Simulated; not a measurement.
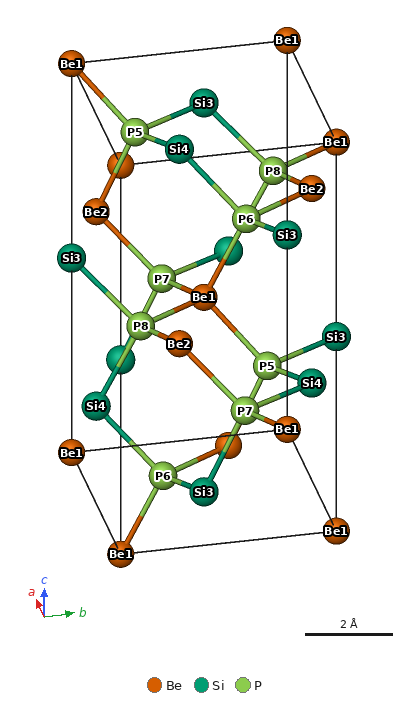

**Figure 1.** The structure (ball-and-stick view of the cell 2 times as large as that of the calculation, set on its symmetry axes, seen at an oblique angle; atoms are numbered from 1 in the order of the input). An atom can appear more than once, as a periodic image. Near neighbours in the periodic cell (some may lie outside the picture): Be has 4 P at 2.17 Å; Si has 4 P at 2.25 Å; P has 2 Be at 2.17 Å and 2 Si at 2.25 Å.

BeSiP$_{2}$: band-structure calculation (part 1 of 2)

The run: band-structure calculation of BeSiP$_{2}$ (I-42d, 8 atoms in the cell). Method and program: DFT, HSE06, plane waves, PAW, no spin polarisation (unnamed code).

The structure derives from a Materials Project entry. The geometry comes from this level: r2SCAN. Figures and captions count atoms from 1; the log counts them from 0 in places.

Output
```
Warning: output.stress: scf.convergence.dr2_threshold = 1e-7 eV (the SCF's general default) is looser than the 8e-10 eV advised for a printed stress (1e-10 eV for each atom of the cell: 8). What an SCF threshold leaves in a stress goes as its square root, and in the free energy as the threshold itself, and one threshold admits the most on a small cell: of the crystals measured, under no hybrid functional and no lock of the moments, on runs that ended without the residual-converged pass, on stresses that held no estimate of that error, the worst erred by over 100 MPa in a component at 1e-7 eV an atom and by under 5 at 1e-10. Set scf.convergence.dr2_threshold to 8e-10 eV or tighter. The threshold is an SCF's pass mark: one that does not reach it within its budget of iterations ends unconverged, or closes short of it on a stop that the run arms, and scf.convergence.dr2_threshold's page says what that costs each kind of run
Warning: output.stress: scf.exx.energy_threshold = 1e-6 eV is looser than the 8e-8 eV advised for a stress under a hybrid functional (1e-8 eV for each atom of the cell: 8). Every SCF of the exchange loop can meet its threshold on dr2 while the loop round them stops early: no threshold on dr2 bounds what that leaves in the stress. Set scf.exx.energy_threshold to 8e-8 eV or tighter. The threshold is the loop's pass mark: a loop that does not reach it within its budget of cycles ends unconverged, and scf.exx.energy_threshold's page has the law
scf.n_extra_bands = 6 over 16 filled bands (N_el = 32.0): the run solves 22 bands
Engine: dft, aarch64-unknown-linux-gnu
Pseudopotentials: kind: paw
Pseudopotential: Be, paw, valence charge 2, recommended cutoff 420 eV (normal), Be.paw
Pseudopotential: Si, paw, valence charge 4, recommended cutoff 420 eV (normal), Si.paw
Pseudopotential: P, paw, valence charge 5, recommended cutoff 420 eV (normal), P.paw
Functional definition: HSE06
  parameter a = 0.25
  parameter omega = 0.11/bohr
  exchange = pbe_x - a*pbe_x_sr(omega) + a*exact_x_sr(omega)
  correlation = pbe_c
davidson cushion auto → on  (no smearing: the cushion is to keep the highest requested band from converging to the state above it; pin scf.eigensolver.cushion to override)
Crystal: 8 atoms, lattice volume = 133.513 Å³
Basis set: ecut = 420 eV, 2593 PW (Γ), exchange–correlation on 90×90×90 points (8 copies of the dense FFT grid, shifted against one another)
Bands: 22, of which v1, the nominal top of the filled ones, is band 16 counted from 1 (15 counted from 0)
Symmetry: 8 space group operations
Space group: I-42d (ITA 122), of the structure as read, at distance tolerance 5.1e-5 Å
k-points: 13 of 64 (time reversal used)
Non-local potential: Be, projectors of the file, l = 0: 2, l = 1: 2, l = 2: 1
Non-local potential: Si, projectors of the file, l = 0: 2, l = 1: 2, l = 2: 2
Non-local potential: P, projectors of the file, l = 0: 2, l = 1: 2, l = 2: 2
PAW form: soft (Blöchl's): semilocal exchange-correlation on the pseudo side does not see the compensation charge
PAW frozen core: Be, regenerated for the run's functional, and the local potential with it (the file was generated under x = pbe(κ = 0.804, μ = 0.2195149727645171), c = pbe(β = 0.06672455060314922))
PAW frozen core: Si, regenerated for the run's functional, and the local potential with it (the file was generated under x = pbe(κ = 0.804, μ = 0.2195149727645171), c = pbe(β = 0.06672455060314922))
PAW frozen core: P, regenerated for the run's functional, and the local potential with it (the file was generated under x = pbe(κ = 0.804, μ = 0.2195149727645171), c = pbe(β = 0.06672455060314922))
PAW one-centre angular grid: Be, 110 points (default); XC on 64 Gauss nodes
PAW one-centre angular grid: Si, 110 points (default); XC on 64 Gauss nodes
PAW one-centre angular grid: P, 110 points (default); XC on 64 Gauss nodes
Initial density: superposition of atomic densities (neutral atoms: chi_scale 0, normalization atom), corrected by the library's trained network
Initial wavefunctions: pseudopotential atomic-orbital guess
Functional: x = pbe(κ = 0.804, μ = 0.2195149727645171), c = pbe(β = 0.06672455060314922), warm-up for x = pbe(κ = 0.804, μ = 0.2195149727645171) + 0.25 (exact − pbe) at short range (hse, ω = 0.20786987370883472 Å⁻¹), c = pbe(β = 0.06672455060314922); HSE06 as pw.x's `hse` composes it (authors' and Libxc's form: `xc: wpbeh`)
SCF iter   1: F=—  HF=-4482.987566 eV  |F-HF|=—  |Δ(HF+E_count)|=         —  Δρ=1.25e-3  dr2=1.62e-3  ethr=1.77e-3  ⟨swp⟩=9.2  Hψ=1645  notcnv=0
preconditioner: auto → none  [insulator: Δε(μ)=1.188 eV  Ē_g=8.648 eV  n_scr=22 (ndim 8)  ℏωp=18.2 eV  f_vac=0.000]
SCF iter   2: F=—  HF=-4482.988325 eV  |F-HF|=—  |Δ(HF+E_count)|=   7.59e-4  Δρ=5.29e-4  dr2=2.09e-4  ethr=5.06e-6  ⟨swp⟩=5.2  Hψ=1040  notcnv=0  defer=4
SCF iter   3: F=-4482.988482 eV  HF=-4482.988473 eV  |F-HF|=9.65e-6  |Δ(HF+E_count)|=   1.47e-4  Δρ=1.55e-4  dr2=2.31e-5  ethr=6.53e-7  ⟨swp⟩=3.4  Hψ=800  notcnv=0  defer=1
SCF 1 stopped early in 3 iterations: F = -4482.988482 eV  dr2 = 2.31e-5
  greatest PAW one-centre occupation: 0.783 electrons in one spin orbital (limit 2), on the P atom at site 6 (counted from 0), in its partial waves of l = 0
Initial density: handed on by an earlier stage of this run
Initial wavefunctions: those handed on with the density
Functional: x = pbe(κ = 0.804, μ = 0.2195149727645171) + 0.25 (exact − pbe) at short range (hse, ω = 0.20786987370883472 Å⁻¹), c = pbe(β = 0.06672455060314922); HSE06 as pw.x's `hse` composes it (authors' and Libxc's form: `xc: wpbeh`)
Exchange kernel: α = 0.2500, screened, ω = 0.2079 Å⁻¹, Wigner–Seitz truncation, v(0) = 1046.0137 eV·Å³, q-mesh 4×4×4, nearest image of the exchange supercell L = 20.46 Å, pair-density grid 24×24×24, without the augmentation charges, whose exchange is taken in its separable form by FFT convolution over the k-point mesh (sized by the pseudopotential files, 32×36×32 at the most), smooth part of the exact exchange by density-matrix convolution
Frozen-core exchange: fock
SCF iter   1: F=—  HF=-4486.443336 eV  |F-HF|=—  |Δ(HF+E_count)|=         —  Δρ=3.18e-3  dr2=1.34e-2  ethr=7.21e-7  ⟨swp⟩=8.0  Hψ=1753  notcnv=0
preconditioner: auto → none  [insulator: Δε(μ)=1.833 eV  Ē_g=10.036 eV  n_scr=22 (ndim 8)  ℏωp=18.2 eV  f_vac=0.000]
SCF iter   2: F=—  HF=-4486.438542 eV  |F-HF|=—  |Δ(HF+E_count)|=   4.79e-3  Δρ=1.46e-3  dr2=2.94e-3  ethr=7.21e-7  ⟨swp⟩=5.1  Hψ=1232  notcnv=0
SCF iter   3: F=—  HF=-4486.448712 eV  |F-HF|=—  |Δ(HF+E_count)|=   1.02e-2  Δρ=9.37e-4  dr2=9.77e-4  ethr=7.21e-7  ⟨swp⟩=4.8  Hψ=1207  notcnv=0
SCF iter   4: F=—  HF=-4486.448379 eV  |F-HF|=—  |Δ(HF+E_count)|=   3.33e-4  Δρ=1.86e-4  dr2=6.92e-5  ethr=7.21e-7  ⟨swp⟩=3.3  Hψ=874  notcnv=0
SCF iter   5: F=—  HF=-4486.448675 eV  |F-HF|=—  |Δ(HF+E_count)|=   2.96e-4  Δρ=1.04e-4  dr2=1.90e-5  ethr=1.06e-7  ⟨swp⟩=4.4  Hψ=977  notcnv=0
iter 6 solved again at ethr=5.57e-9 eV; its pass at ethr=5.57e-8 eV (dr2=1.78e-6 eV) is discarded
SCF iter   6: F=-4486.448668 eV  HF=-4486.448669 eV  |F-HF|=1.55e-6  |Δ(HF+E_count)|=   5.85e-6  Δρ=2.11e-5  dr2=3.03e-6  ethr=5.57e-9  ⟨swp⟩=2.2  Hψ=1473  notcnv=0
SCF 2 stopped early in 6 iterations: F = -4486.448668 eV  dr2 = 3.03e-6
  Residual-converged pass: ⟨swp⟩=3.0  Hψ=766  notcnv=0  max |occ|·‖R‖ = 6.1e-6 eV (tolerance 6.7e-6 eV)  dr2=3.07e-6  dr2_onsite=2.34e-8  max |Δocc| = 0.0e0
  greatest PAW one-centre occupation: 0.779 electrons in one spin orbital (limit 2), on the P atom at site 7 (counted from 0), in its partial waves of l = 0
hybrid outer 1: dexx = +1.293e-2 eV, tail = 9.35e-6 eV
Exchange kernel: α = 0.2500, screened, ω = 0.2079 Å⁻¹, Wigner–Seitz truncation, v(0) = 1046.0137 eV·Å³, q-mesh 4×4×4, nearest image of the exchange supercell L = 20.46 Å, pair-density grid 24×24×24, without the augmentation charges, whose exchange is taken in its separable form by FFT convolution over the k-point mesh (sized by the pseudopotential files, 32×36×32 at the most), smooth part of the exact exchange by density-matrix convolution
Frozen-core exchange: fock
SCF iter   1: F=—  HF=-4486.448689 eV  |F-HF|=—  |Δ(HF+E_count)|=         —  Δρ=1.40e-5  dr2=3.31e-7  ethr=1.46e-7  ⟨swp⟩=3.5  Hψ=691  notcnv=0
preconditioner: auto → none  [insulator: Δε(μ)=1.870 eV  Ē_g=10.046 eV  n_scr=22 (ndim 8)  ℏωp=18.2 eV  f_vac=0.000]
SCF iter   2: F=—  HF=-4486.448689 eV  |F-HF|=—  |Δ(HF+E_count)|=   1.21e-8  Δρ=4.73e-6  dr2=4.88e-8  ethr=8.36e-10  ⟨swp⟩=4.8  Hψ=1001  notcnv=0  defer=5
SCF iter   3: F=—  HF=-4486.448690 eV  |F-HF|=—  |Δ(HF+E_count)|=   3.61e-7  Δρ=3.39e-6  dr2=3.92e-8  ethr=2.95e-11  ⟨swp⟩=6.1  Hψ=1216  notcnv=0  defer=5
SCF iter   4: F=-4486.448690 eV  HF=-4486.448690 eV  |F-HF|=9.64e-11  |Δ(HF+E_count)|=   1.28e-8  Δρ=5.71e-7  dr2=1.48e-9  ethr=2.95e-11  ⟨swp⟩=4.2  Hψ=955  notcnv=0
SCF 3 converged in 4 iterations: F = -4486.448690 eV  dr2 = 1.48e-9
  Residual-converged pass: ⟨swp⟩=3.0  Hψ=736  notcnv=0  max |occ|·‖R‖ = 7.8e-7 eV (tolerance 8.9e-7 eV)  dr2=1.47e-9  dr2_onsite=4.04e-12  max |Δocc| = 0.0e0
```

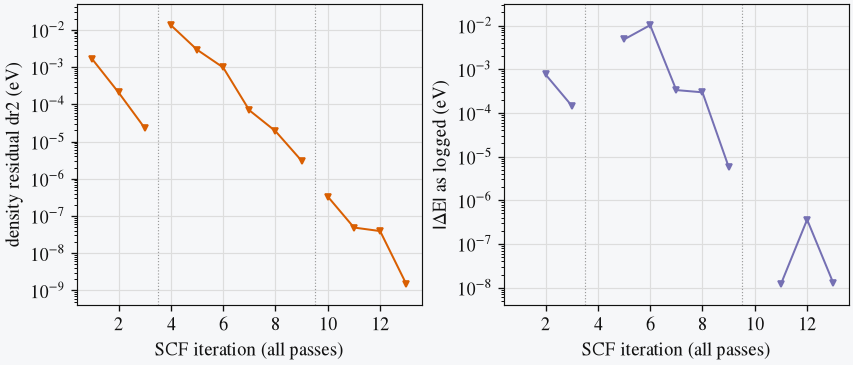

**Figure 2.** Convergence of the self-consistent field: density residual dr2 and size of the energy change against the SCF iteration. The run starts with a semilocal functional; after that each stretch between dotted lines is one SCF of the hybrid functional between two exact rebuilds of the exchange operator by the outer loop. Early passes are stopped at a loose threshold. The passes take 3, 6 and 4 iterations.

```
hybrid outer 2: dexx = +4.425e-7 eV, tail = 4.07e-9 eV, Δε = 8.09e-4 eV (about 1.80e-5 eV left of the loop's levels), ΔF = 9.69e-4 eV/Å (tail 1.71e-4)
NSCF: frozen V_eff on 9 k-points
hybrid SCF converged: 2 outer / 10 inner (+3 warm-up), last move |dexx| = 4.42e-7 eV, tail = 4.07e-9 eV
Stability not checked: this state was not tested for a lower state beside it, because the functional holds exact exchange (a hybrid, or Hartree-Fock), whose exchange loop this test does not read (fock_operator; see scf.lower_state_search)
Free energy (F): -4486.448690 eV
Frozen-core exchange: fock
Harris-Foulkes:  -4486.448690 eV  (|F-HF|=9.64e-11)
Internal energy: -4486.448690 eV  (E = F + TS)
E sigma→0 (E₀):  -4486.448690 eV
Fermi energy:    5.965378 eV
--- Per-component energies (eV) ---
  E_band       = 3.466552
  E_kinetic    = 405.315655
  E_local      = -312.664262  (includes V_loc(G=0)·N_el)
  E_nonlocal   = 193.013475
  E_hartree    = 83.236908
  E_xc         = -324.349369
  E_vxc        = -309.420390  (∫ρ·V_xc dr)
  E_exx        = -49.527709  (= α·E_x^exact, valence–valence)
  E_paw        = -3448.408320  (= ΣΔE_a)
  E_vpaw       = -40.196620  (= ΣTr[D̂ρ^β])
  E_aug_tail   = 0.000024  (compensation charges beyond the density's cutoff)
  E_ewald      = -1032.627116
  E_core_change = -0.437975  (= ΣΔE_core)
  E_smearing   = -0.000000  (= −TS)
  E_closure    = 0.000000  (closes the sum)
  Σ components = -4486.448690   (vs F -4486.448690, Δ=-9.09e-13)
--- Forces (eV/Å), atoms counted from 1 ---
  atom   1  Be     0.00000000    -0.00000000    -0.00000000
  atom   2  Be     0.00000000    -0.00000000    -0.00000000
  atom   3  Si     0.00000000    -0.00000000     0.00000000
  atom   4  Si     0.00000000    -0.00000000    -0.00000000
  atom   5  P     -0.00000000    -0.02598709     0.00000000
  atom   6  P     -0.02598709     0.00000000     0.00000000
  atom   7  P      0.02598709     0.00000000     0.00000000
  atom   8  P     -0.00000000     0.02598709     0.00000000
  max |Σ_I F_I| component: 6.25e-17 eV/Å
--- Stress (GPa, compression-positive) ---
       -0.607422      -0.000000      -0.000000
       -0.000000      -0.607422       0.000000
       -0.000000       0.000000      -0.669674
  P = ⅓ Tr σ = -0.6282 GPa (-6.282 kbar)
--- Band table (eV; the first three rows and the last of 13) ---
  k-point 0: bands = ["-8.6061", "-4.9306", "-4.8419", "-4.8419", "-3.1279", "-0.7433", "0.9019", "1.3016", "1.4003", "1.4003", "1.4194", "2.9532", "2.9532", "5.9648", "5.9648", "5.9654", "7.8357", "8.6663", "10.2202", "10.2202", "10.2672", "10.8263"]
  k-point 1: bands = ["-8.0508", "-5.6931", "-5.4314", "-4.9609", "-2.5663", "-1.2218", "0.2882", "0.8961", "2.1050", "2.5349", "2.7718", "3.2079", "3.5613", "3.9603", "4.4250", "5.7158", "8.7324", "10.2915", "10.4573", "10.6606", "10.8545", "11.1813"]
  k-point 2: bands = ["-6.7357", "-6.7357", "-5.6655", "-5.6655", "-1.9954", "-1.9954", "0.4702", "0.4702", "1.7841", "1.7841", "4.0992", "4.0992", "4.7080", "4.7080", "5.0757", "5.0757", "9.3022", "9.3022", "10.4035", "10.4035", "11.0722", "11.0722"]
  k-point 12: bands = ["-7.4127", "-7.4127", "-4.9517", "-4.9517", "-1.5482", "-1.5482", "2.2060", "2.2060", "2.2707", "2.2707", "3.1096", "3.1096", "3.8733", "3.8733", "4.2672", "4.2672", "7.8498", "7.8498", "8.1607", "8.1607", "9.3398", "9.3398"]
```

Run time: the HSE06 single point behind this (8 atoms in its input) took 77 s (wall time) on 4 threads of Arm Neoverse V1, with a peak memory of 2 GiB. Launch command: `dft run input.yaml --threads 4 --pin off --max-ram 5529MiB --backend cpu --events-out ev --progress --plain --runs-dir out`. The host was shared, and the unnamed code was a development build.
